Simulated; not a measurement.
Single-point calculation, with input and output: Sn$_{15}$MoO$_{32}$ (part 1 of 3)

The run: single-point calculation of Sn$_{15}$MoO$_{32}$ (defect cell, 48 atoms in the cell). Method and program: DFT PBE, scalar-relativistic, plane waves, PAW, spin-polarised.

The structure derives from a Materials Project entry.

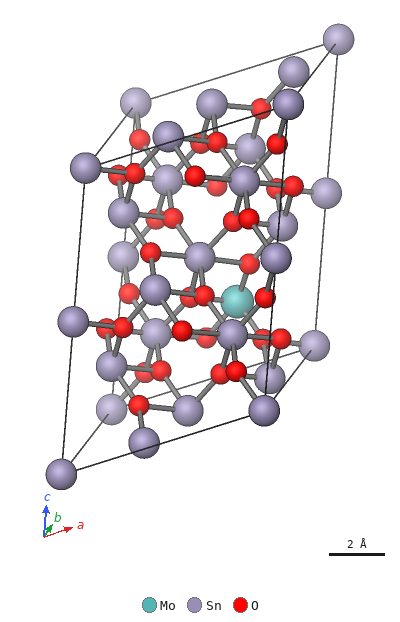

**Figure 1.** The structure (ball-and-stick view of the cell of the calculation, seen slightly off an axis). An atom can appear more than once, as a periodic image.

**Results in brief**

| quantity | value |
| --- | --- |
| outcome | converged |
| electrons treated | 416 |
| free energy | −113472.8813 eV |
| Fermi energy | 9.679 eV |
| gap on the k-point mesh | none (metallic) |
| net moment of the cell | 1.50 μB |
| integrated absolute moment | 1.61 μB |
| largest force (length of the vector) | 0.010 eV/Å |
| hardware | 4 threads of Arm Neoverse V1, 24 GiB of memory available, shared host |
| wall time | 3.3 min (CPU time 12 min) |
| peak memory | 3.4 GiB |

**Remarks**

The k-point mesh may be coarse for a cell of this size, so the results may not be converged.

**Input**
```yaml
crystal:
  lattice:
    - [6.000206, -2.000069, -5.123679]
    - [-2.000069, 6.000206, -5.123679]
    - [8.000274, 8.000274, -1.0e-06]
  atoms:
    - { symbol: Mo, position: [0.6219135618, 0.8707956434, 0.2522597015], spin: 0.69 }
    - { symbol: Sn, position: [0.125417125, 0.3748220812, 0.2499697044] }
    - { symbol: Sn, position: [0.3733431863, 0.1220435368, 0.5004473317] }
    - { symbol: Sn, position: [0.8757908001, 0.625902738, 0.4990537397] }
    - { symbol: Sn, position: [0.1249251183, 0.3758259234, 0.7498701165] }
    - { symbol: Sn, position: [0.6245999115, 0.8757266121, 0.7497910935] }
    - { symbol: Sn, position: [0.8727404748, 0.6250025466, 0.0016710158] }
    - { symbol: Sn, position: [0.3769938706, 0.1264686314, -0.000504941] }
    - { symbol: Sn, position: [-0.000424362, 0.0029958981, 0.0013621032] }
    - { symbol: Sn, position: [0.4999446764, 0.50084804, -0.0003402194] }
    - { symbol: Sn, position: [0.7517835238, 0.2481919532, 0.2484510539] }
    - { symbol: Sn, position: [0.2502548831, 0.7504066618, 0.2494809828] }
    - { symbol: Sn, position: [0.4996245422, 0.4971598068, 0.5001892762] }
    - { symbol: Sn, position: [-0.0008269198, -0.0004654754, 0.5001921063] }
    - { symbol: Sn, position: [0.2478769915, 0.7495498979, 0.751793919] }
    - { symbol: Sn, position: [0.7505966095, 0.2508707982, 0.7492999936] }
    - { symbol: O, position: [0.206317878, 0.2007193166, 0.3960447259] }
    - { symbol: O, position: [0.7050075269, 0.7095850809, 0.3919462561], spin: 0.2 }
    - { symbol: O, position: [0.95347589, 0.4546192287, 0.6479443641] }
    - { symbol: O, position: [0.4536984837, 0.9527865198, 0.6470387009] }
    - { symbol: O, position: [0.7026117239, 0.7064648415, 0.8997474555] }
    - { symbol: O, position: [0.2040125603, 0.205004827, 0.8983841723] }
    - { symbol: O, position: [0.4618039628, 0.9545739536, 0.1492977444], spin: 0.2 }
    - { symbol: O, position: [0.951906239, 0.4559962928, 0.14984231] }
    - { symbol: O, position: [0.4280135316, 0.674098026, 0.3482410539], spin: 0.2 }
    - { symbol: O, position: [0.9214623191, 0.1702620795, 0.3513389956] }
    - { symbol: O, position: [0.1672393217, 0.9213078861, 0.6052451122] }
    - { symbol: O, position: [0.6730961394, 0.4219980975, 0.5982359086] }
    - { symbol: O, position: [0.9205027527, 0.1714652961, 0.8525978648] }
    - { symbol: O, position: [0.4194894902, 0.673176572, 0.8530215873] }
    - { symbol: O, position: [0.6711383849, 0.4191548384, 0.1015531638] }
    - { symbol: O, position: [0.1729637603, 0.9232467958, 0.1027432399] }
    - { symbol: O, position: [0.7844359697, 0.7967577608, 0.1109337449], spin: 0.2 }
    - { symbol: O, position: [0.2969520333, 0.2960382111, 0.1021922764] }
    - { symbol: O, position: [0.5458707263, 0.0317124209, 0.3498635627], spin: 0.2 }
    - { symbol: O, position: [0.0465960111, 0.546260793, 0.3516619336] }
    - { symbol: O, position: [0.295564508, 0.2958609193, 0.6010080681] }
    - { symbol: O, position: [0.7939407455, 0.7966427865, 0.600686896] }
    - { symbol: O, position: [0.0451336908, 0.5466876265, 0.852967542] }
    - { symbol: O, position: [0.5463652294, 0.0468228871, 0.8519015373] }
    - { symbol: O, position: [0.8260914336, 0.0748115338, 0.1503923589], spin: 0.05 }
    - { symbol: O, position: [0.330184115, 0.5787207333, 0.1488469699] }
    - { symbol: O, position: [0.576870818, 0.3233452254, 0.3964440743] }
    - { symbol: O, position: [0.0823092534, 0.8273481099, 0.3995924187] }
    - { symbol: O, position: [0.3286083775, 0.5803100862, 0.6467051401] }
    - { symbol: O, position: [0.8279244926, 0.0798760292, 0.6471842018] }
    - { symbol: O, position: [0.0742963091, 0.8280534019, 0.9034211068] }
    - { symbol: O, position: [0.5786916497, 0.3324315764, 0.895296019] }
magnetization:
  spin_polarized: true
basis:
  ecutwfc: 420
  fft_grid_basis: typed
kpoints:
  mp_grid: { grid: [2, 2, 1] }
hamiltonian:
  xc: pbe
  pseudopotentials: { kind: paw }
scf:
  occupations: { method: gaussian, width: 0.05 }
output:
  forces: true
  stress: false
  eigenvalues: true
  bader: true
  write_density: true
  volumetric_format: npy
  populations: true
```

Launch command:
```bash
dft run input.yaml --threads 4 --pin off --max-ram 10240MiB --backend cpu --events-out ev --progress --plain --runs-dir out
```

**Output**
```
Engine: dft, aarch64-unknown-linux-gnu
Pseudopotentials: kind: paw
Pseudopotential: Mo, paw, valence charge 14, recommended cutoff 420 eV (normal), Mo.paw
Pseudopotential: Sn, paw, valence charge 14, recommended cutoff 420 eV (normal), Sn.paw
Pseudopotential: O, paw, valence charge 6, recommended cutoff 420 eV (normal), O.paw
Functional definition: PBE
  parameter kappa = 0.804
  parameter beta = 0.06672455060314922
  exchange = pbe_x(kappa = kappa, mu = beta*pi^2/3)
  correlation = pbe_c(beta = beta)
Crystal: 48 atoms, lattice volume = 655.876 Å³
Basis set: ecut = 420 eV, 12805 PW (Γ), exchange–correlation on 120×120×160 points (8 copies of the dense FFT grid, shifted against one another)
Bands: 257, of which v1, the nominal top of the filled ones, is band 208 counted from 1 (207 counted from 0)
Symmetry: 1 space group operations
Space group: P1 (ITA 1), of the structure as read, at distance tolerance 8.7e-5 Å
Magnetic group: BNS 1.1 (UNI 1), of the structure as read, at distance tolerance 8.7e-5 Å
k-points: 4
Non-local potential: Mo, projectors of the file, l = 0: 3, l = 1: 2, l = 2: 2, l = 3: 1
Non-local potential: Sn, projectors of the file, l = 0: 2, l = 1: 2, l = 2: 2, l = 3: 2
Non-local potential: O, projectors of the file, l = 0: 2, l = 1: 2, l = 2: 1
PAW form: soft (Blöchl's): semilocal exchange-correlation on the pseudo side does not see the compensation charge
PAW one-centre angular grid: Mo, 590 points (default); XC on 64 Gauss nodes
PAW one-centre angular grid: Sn, 590 points (default); XC on 64 Gauss nodes
PAW one-centre angular grid: O, 110 points (default); XC on 64 Gauss nodes
Initial density: superposition of atomic densities (chi_scale 0.1, normalization cell, long waves kept (reshape's long-wave potential 0.16 eV rms))
Starting moments: Σ|m| = 1.74 μB on 7 of 48 sites
Initial wavefunctions: pseudopotential atomic-orbital guess
Functional: x = pbe(κ = 0.804, μ = 0.2195149727645171), c = pbe(β = 0.06672455060314922)
SCF iter   1: F=—  HF=-113472.240532 eV  |F-HF|=—  |Δ(HF+E_count)|=         —  Δρ=4.34e-2 (↑4.34e-2 ↓4.08e-2)  dr2=5.04e1  dr2_m=2.56e-1  M=0.158 μB ∫|m|=0.252 μB  β_m=0.30  ethr=3.10e-3  ⟨swp⟩=5.0  Hψ=7414  notcnv=0  defer=93
Mixer restart at iter 1: flushing history
preconditioner: auto → Resta (q_TF=auto, 2.529 Å⁻¹)  ε∞=3.3  [insulator: Δε(μ)=0.455 eV  Ē_g=19.297 eV  σ=0.050 eV  W_gap=0.53  n_scr=184 (ndim 8)  ℏωp=29.3 eV  f_vac=0.054  D(μ)=16.26/eV (n_scr^D=102)  ε∞_Penn≈3.3]
spin=Collinear: Resta preconditioning applied to the charge; magnetization (m = ρ↑ − ρ↓) channel mixes plain (no charge-response kernel on spin).
SCF iter   2: F=—  HF=-113466.366962 eV  |F-HF|=—  |Δ(HF+E_count)|=    5.87e0  Δρ=2.56e-2 (↑2.52e-2 ↓2.56e-2)  dr2=1.15e1  dr2_m=2.13e-1  M=1.386 μB ∫|m|=1.435 μB  β_m=0.42  ethr=3.10e-3  ⟨swp⟩=2.8  Hψ=3780  notcnv=0  defer=330
SCF iter   3: F=—  HF=-113470.587370 eV  |F-HF|=—  |Δ(HF+E_count)|=    4.22e0  Δρ=1.30e-2 (↑1.27e-2 ↓1.30e-2)  dr2=2.56e0  dr2_m=1.02e-1  M=1.500 μB ∫|m|=1.564 μB  β_m=0.64  ethr=2.76e-3  ⟨swp⟩=3.0  Hψ=3752  notcnv=0  defer=330
SCF iter   4: F=—  HF=-113472.839177 eV  |F-HF|=—  |Δ(HF+E_count)|=    2.25e0  Δρ=3.01e-3 (↑3.01e-3 ↓2.79e-3)  dr2=1.71e-1  dr2_m=3.35e-3  M=1.500 μB ∫|m|=1.603 μB  β_m=0.71  ethr=6.16e-4  ⟨swp⟩=2.6  Hψ=4051  notcnv=0  defer=331
SCF iter   5: F=—  HF=-113472.859984 eV  |F-HF|=—  |Δ(HF+E_count)|=   2.08e-2  Δρ=1.25e-3 (↑1.25e-3 ↓1.24e-3)  dr2=3.98e-2  dr2_m=2.03e-4  M=1.500 μB ∫|m|=1.612 μB  β_m=0.74  ethr=4.12e-5  ⟨swp⟩=2.0  Hψ=3314  notcnv=0  defer=337
SCF iter   6: F=—  HF=-113472.876673 eV  |F-HF|=—  |Δ(HF+E_count)|=   1.67e-2  Δρ=7.37e-4 (↑7.37e-4 ↓7.35e-4)  dr2=1.20e-2  dr2_m=2.38e-5  M=1.500 μB ∫|m|=1.616 μB  β_m=0.69  ethr=9.56e-6  ⟨swp⟩=2.0  Hψ=3002  notcnv=0  defer=337
SCF iter   7: F=—  HF=-113472.879403 eV  |F-HF|=—  |Δ(HF+E_count)|=   2.73e-3  Δρ=2.22e-4 (↑2.22e-4 ↓2.20e-4)  dr2=1.42e-3  dr2_m=1.26e-5  M=1.500 μB ∫|m|=1.617 μB  β_m=0.77  ethr=2.89e-6  ⟨swp⟩=2.0  Hψ=2772  notcnv=0  defer=337
SCF iter   8: F=—  HF=-113472.881064 eV  |F-HF|=—  |Δ(HF+E_count)|=   1.66e-3  Δρ=1.24e-4 (↑1.24e-4 ↓1.23e-4)  dr2=3.94e-4  dr2_m=2.70e-6  M=1.500 μB ∫|m|=1.616 μB  β_m=0.75  ethr=3.40e-7  ⟨swp⟩=2.0  Hψ=3718  notcnv=0  defer=337
SCF iter   9: F=—  HF=-113472.881234 eV  |F-HF|=—  |Δ(HF+E_count)|=   1.69e-4  Δρ=6.71e-5 (↑6.71e-5 ↓6.51e-5)  dr2=9.58e-5  dr2_m=3.20e-7  M=1.500 μB ∫|m|=1.616 μB  β_m=0.67  ethr=9.47e-8  ⟨swp⟩=2.0  Hψ=3051  notcnv=0  defer=337
SCF iter  10: F=—  HF=-113472.881255 eV  |F-HF|=—  |Δ(HF+E_count)|=   2.10e-5  Δρ=1.58e-5 (↑1.58e-5 ↓1.40e-5)  dr2=4.61e-6  dr2_m=5.86e-8  M=1.500 μB ∫|m|=1.616 μB  β_m=0.81  ethr=2.30e-8  ⟨swp⟩=2.0  Hψ=2762  notcnv=0  defer=337
SCF iter  11: F=—  HF=-113472.881265 eV  |F-HF|=—  |Δ(HF+E_count)|=   9.82e-6  Δρ=9.42e-6 (↑9.42e-6 ↓9.28e-6)  dr2=1.87e-6  dr2_m=4.39e-9  M=1.500 μB ∫|m|=1.616 μB  β_m=0.71  ethr=1.11e-9  ⟨swp⟩=2.0  Hψ=3722  notcnv=0  defer=337
SCF iter  12: F=—  HF=-113472.881265 eV  |F-HF|=—  |Δ(HF+E_count)|=   3.36e-7  Δρ=3.77e-6 (↑3.77e-6 ↓3.64e-6)  dr2=2.96e-7  dr2_m=1.83e-9  M=1.500 μB ∫|m|=1.616 μB  β_m=0.71  ethr=4.48e-10  ⟨swp⟩=2.0  Hψ=2968  notcnv=0  defer=337
SCF iter  13: F=—  HF=-113472.881265 eV  |F-HF|=—  |Δ(HF+E_count)|=   1.37e-7  Δρ=1.19e-6 (↑1.19e-6 ↓1.15e-6)  dr2=3.03e-8  dr2_m=2.94e-10  M=1.500 μB ∫|m|=1.616 μB  β_m=0.72  ethr=7.11e-11  ⟨swp⟩=2.0  Hψ=2837  notcnv=0  defer=337
SCF iter  14: F=-113472.881265 eV  HF=-113472.881265 eV  |F-HF|=2.18e-9  |Δ(HF+E_count)|=   3.09e-8  Δρ=6.64e-7 (↑6.04e-7 ↓6.64e-7)  dr2=1.12e-8  dr2_m=3.06e-11  M=1.500 μB ∫|m|=1.616 μB  ethr=7.30e-12  ⟨swp⟩=10.9  Hψ=9360  notcnv=0
SCF 1 converged in 14 iterations: F = -113472.881265 eV  dr2 = 1.12e-8
  greatest PAW one-centre occupation: 0.998 electrons in one spin orbital (limit 2), on the Mo atom at site 0 (counted from 0), in its partial waves of l = 0
```

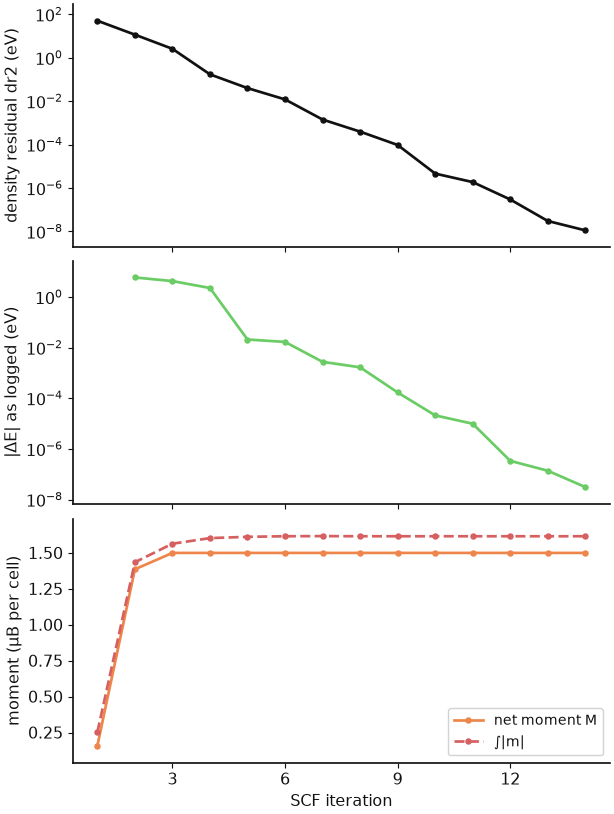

**Figure 2.** Convergence of the self-consistent field: density residual dr2, size of the energy change and magnetic moment against the SCF iteration. The residual falls at every step. The net moment goes from 0.2 to 1.5 μB per cell.

```
SCF converged after 14 iterations
Magnetization: 1.5000 μB (208.7500 up, 207.2500 down)
Absolute magnetization: 1.6125 μB (∫|ρ↑−ρ↓|, with the PAW one-centre terms)
Spin contamination: 0.0080 ħ² per cell (⟨S²⟩ above its minimum at these occupations)
Per-site moments (μB) at R_I (Å): [(0.6921810211257521, 0.8034068454484886), (0.0014956439991915538, 0.8471939356587673), (0.004115055928065831, 0.8434913629916876), (0.005930076177705847, 0.8466667980547031), (7.550299370354517e-5, 0.8486286308691218), (0.0006824966699057842, 0.8480265380159201), (0.004921900171055882, 0.8456944910905428), (0.005780675010372684, 0.8454858105356374), (0.0019073922076832742, 0.840629158734216), (0.0007229421115312188, 0.8477169326499906), (0.003732605982808682, 0.8405478986191788), (0.005930758820078653, 0.8427374992027514), (0.006522290885911783, 0.8410223112660625), (0.0009411879258593344, 0.8473141794569704), (0.0003417551965787793, 0.8461272951901926), (0.0002883826474176262, 0.8473662992380743), (0.0023393735552214062, 0.8438584681273766), (0.003126520233796776, 0.8165418981016058), (0.0010678745918152102, 0.848340637846269), (0.0022722675240740686, 0.8434913629916876), (0.00330735267920612, 0.8456944910905428), (0.00037795002384629646, 0.849224109850653), (0.00565854649908404, 0.8211932492943257), (0.002018720127037161, 0.8459613924726513), (0.01720438284116339, 0.8255974750388785), (0.0031978025769908384, 0.8463465336368187), (0.0020705511053709003, 0.8471378848174004), (0.007344406780169152, 0.8410223112660625), (0.001182317302758418, 0.8470307816452901), (0.0014368695452238983, 0.8461272951901926), (0.0030394130546296835, 0.8472313965772177), (0.007281565802206469, 0.8427374992027514), (-0.0041853457085934, 0.8057368347051449), (0.004188240596765088, 0.8460788000996233), (-0.006107559535876662, 0.8034068454484886), (0.00374097549805774, 0.8466667980547031), (0.0012120203509536252, 0.8508211328854208), (0.004280165732169316, 0.8466715905113226), (0.0011596779161710535, 0.8503766198269291), (0.0038176199210028586, 0.8454858105356374), (0.05249837421962562, 0.8405478986191788), (0.005015770456946837, 0.8455571712993848), (0.007928559616716489, 0.845451089827722), (0.005291341108398589, 0.8466770211993548), (0.003342820769418259, 0.8509686176929704), (0.0016667161025943108, 0.8473141794569704), (0.0043708331592246545, 0.844867201822457), (0.0031051246590418045, 0.8473662992380743)]
Free energy (F): -113472.881265 eV
Harris-Foulkes:  -113472.881265 eV  (|F-HF|=2.18e-9)
Internal energy: -113472.871266 eV  (E = F + TS)
E sigma→0 (E₀):  -113472.876266 eV
Entropy (-TS):   -0.009999 eV (-0.208 meV/atom)
Fermi energy:    9.678886 eV
```
